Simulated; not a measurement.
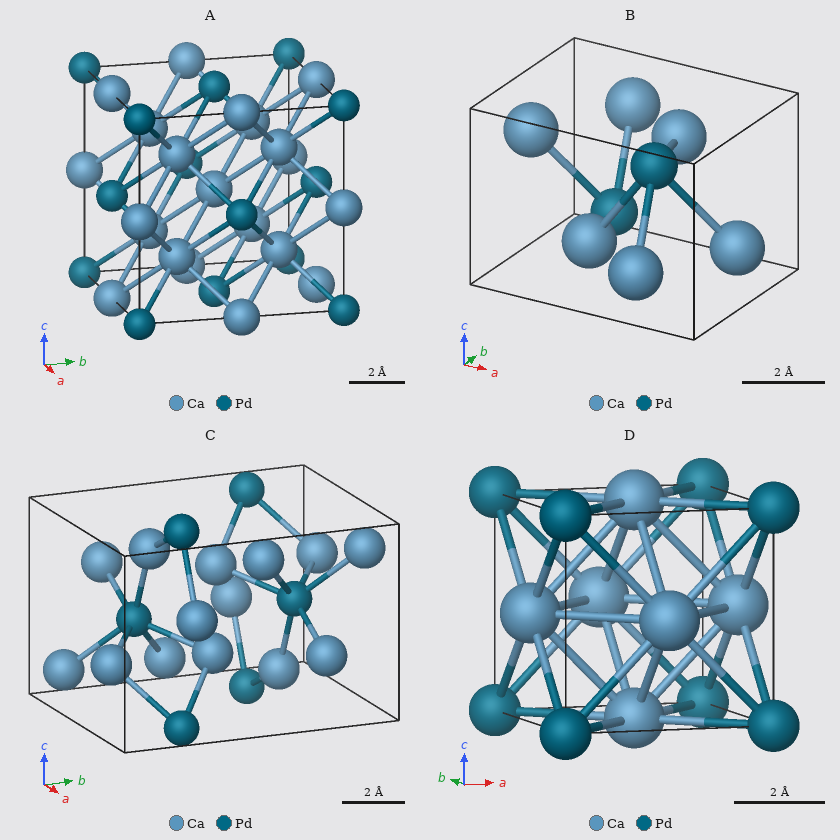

Four structures of Ca3Pd, each relaxed to rest (conventional cells in solid outline, small ones repeated, each panel with its own scale). Method: DFT PBE, scalar-relativistic, plane waves, PAW, without spin polarisation.

Question: Name the structure in each panel.

Answer: A: D0₃ (BiF₃ or Fe₃Al type), Fm-3m; B: 8 atoms a cell on a primitive hexagonal lattice, P6_3/m; C: 16 atoms a cell on a primitive orthorhombic lattice, Pnma; D: Cu₃Au (L1₂) type, Pm-3m.

Question: Which of these is lowest in energy, and how far above it do the others lie?

Answer: C, then B (+47 meV/atom), D (+264 meV/atom) and A (+324 meV/atom), energies at zero smearing.

Question: Collect the results in a table.

Answer:
| panel | structure | E − E(lowest) (meV/atom) | volume (Å³/atom) | gap (eV) |
| --- | --- | --- | --- | --- |
| C | Pnma | 0 | 31.5 | metal |
| B | P6_3/m | 47 | 32.3 | metal |
| D | Pm-3m | 264 | 29.2 | metal |
| A | Fm-3m | 324 | 29.0 | metal |

Some of these may be structure types tried for this composition rather than known phases, and the most stable form need not be among them. Gaps are taken on the k-mesh or band path of each run.

Run times: 4 timed runs behind this (PBE cell relaxation; inputs of 4 to 16 atoms) took 20 s to 14 min of wall time each, on one thread of Arm Neoverse V2. Launch command: `dft run input.yaml --threads 1 --pin off --max-ram 2560MiB --backend cpu --events-out ev --progress --plain --runs-dir out`. The hosts were shared with other jobs. The program was a development build.
